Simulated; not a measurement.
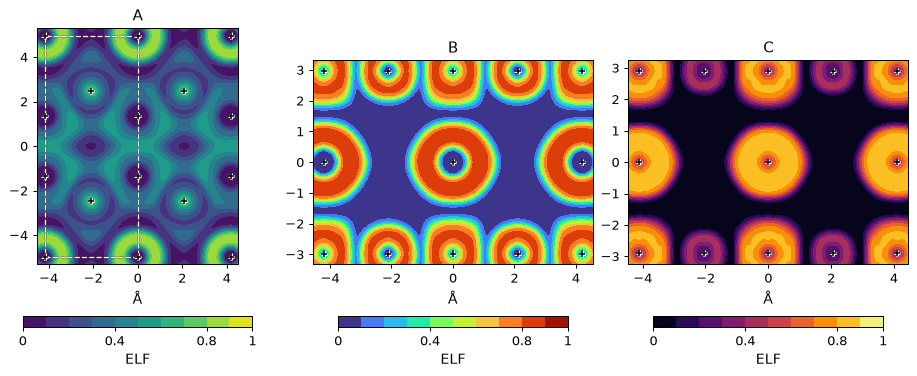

The ELF of 3 systems, each on a plane through atoms (crosses mark nuclei in the plane).

These are results of an electronic-structure code, DFT r2SCAN, scalar-relativistic, plane waves, PAW, not measurements.

System 1: KMgF$_{3}$, the (101̄) plane of the conventional cell. Space group Pm-3m; changed on purpose from its base cell (volume × 1.10); computed pressure about −6 GPa in this cell.

```
K Mg F
1.0
     4.10932    0.00000    0.00000
     0.00000    4.10932    0.00000
     0.00000    0.00000    4.10932
K Mg F
1 1 3
Direct
  0.50000 0.50000 0.50000
  0.00000 0.00000 0.00000
  0.50000 0.00000 0.00000
  0.00000 0.50000 0.00000
  0.00000 0.00000 0.50000
```

System 2: BaZrO$_{3}$, the (110) plane of the conventional cell. Space group Pm-3m.

```
Ba Zr O
1.0
     4.20535    0.00000    0.00000
     0.00000    4.20535    0.00000
     0.00000    0.00000    4.20535
Ba Zr O
1 1 3
Direct
  0.00000 0.00000 0.00000
  0.50000 0.50000 0.50000
  0.00000 0.50000 0.50000
  0.50000 0.00000 0.50000
  0.50000 0.50000 0.00000
```

System 3: LaNi$_{2}$Ge$_{2}$, the (010) plane of the conventional cell. Space group I4/mmm; a structure from a database of computed crystals, not necessarily the ambient phase; computed without spin polarisation.

```xyz
10
Lattice="4.1793 0.0000 0.0000 0.0000 4.1793 0.0000 0.0000 0.0000 9.9231" Properties=species:S:1:pos:R:3 pbc="T T T"
La    0.0000    0.0000    0.0000
La    2.0896    2.0896    4.9616
Ni    2.0896    0.0000    2.4808
Ni    0.0000    2.0896    7.4423
Ni    0.0000    2.0896    2.4808
Ni    2.0896    0.0000    7.4423
Ge    0.0000    0.0000    6.3146
Ge    2.0896    2.0896    1.3530
Ge    0.0000    0.0000    3.6085
Ge    2.0896    2.0896    8.5701
```

> Which map belongs to which system?

Panel A is system 3, LaNi$_{2}$Ge$_{2}$: the plane holds La, Ni and Ge. Ni–Ge (2.37 Å): the ELF is about 0.40 at the midpoint. Panel B is system 2, BaZrO$_{3}$: the plane holds Ba, Zr and O. Zr–O (2.10 Å): the ELF peaks at about 0.85 in the valence shell of O, 0.6 Å from its nucleus, and drops to about 0.20 between the two atoms; no localised pair shows between them. Panel C is system 1, KMgF$_{3}$: the plane holds K, Mg and F. Mg–F (2.05 Å): the ELF peaks at about 0.80 in the valence shell of F, 0.7 Å from its nucleus, and is about 0.25 at the midpoint; a closed-shell, largely ionic contact.

Wall times with 5 atoms in the input: r2SCAN single point, 7.2 s; r2SCAN cell relaxation (2 runs), 28 s to 8 min each. They ran on 2 threads of AMD EPYC (Zen 3). Launch command: `dft run input.yaml --threads 2 --pin off --max-ram 5120MiB --backend cpu --events-out ev --progress --plain --runs-dir out`. Each time covers all that its run computed. The hosts were shared, so the times are rough. The program was a development build.
